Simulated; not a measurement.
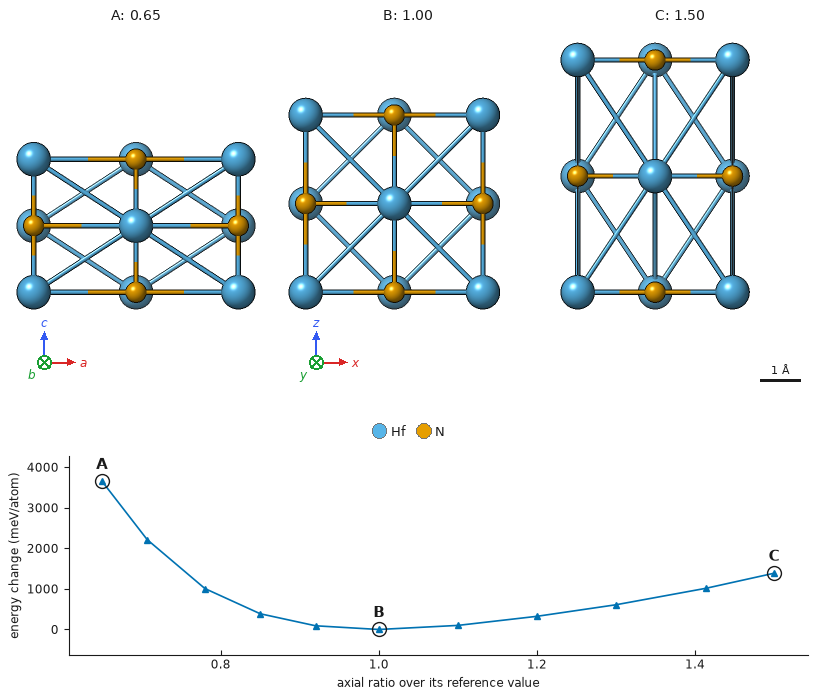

A scan of solid HfN (Fm-3m): the ratio of the cell's length along z to its lengths across, counted as 1 for the reference, is changed at fixed volume (a tetragonal or Bain path), with the atoms kept at their fractional coordinates. x, y and z are the Cartesian axes of the input. The lettered frames are marked on the plot. The picture is a ball-and-stick view of the conventional cell (4 times the calculation's cell), seen along the b axis. Lengths and directions refer to the drawn axes.

Theory: DFT r2SCAN, scalar-relativistic, plane waves, PAW. Set-up: plane-wave cutoff 500 eV; k-point mesh 20 × 20 × 20; occupations gaussian; smearing width 0.15 eV; no spin polarisation. Energies (free energies at the smearing named) are counted from the cell as listed in its source, which wasn't relaxed.

Q: Read off the main features of the energy profile.

A: The lowest computed point lies at the relative ratio 1.00 (0 meV/atom). At the ends of the scan the energy is 3650 meV/atom (0.65) and 1387 meV/atom (1.50). The unrelaxed reference is under a pressure of 1.4 GPa. The distortion takes the space group from Fm-3m to I4/mmm. At the relative ratio 1.50 the cell of the drawing goes a 4.518 → 3.947 Å, b 4.518 → 3.947 Å, c 4.518 → 5.920 Å.

Time and hardware: 10 of the runs behind this (r2SCAN single point; inputs of 2 atoms) took 27 to 56 s of wall time each (median 31 s), on one thread of AMD EPYC 7R43 (Zen 3). Launch command: `dft run input.yaml --threads 1 --pin off --max-ram 2560MiB --backend cpu --events-out ev --progress --plain --runs-dir out`. The hosts were shared, and the program was a development build.
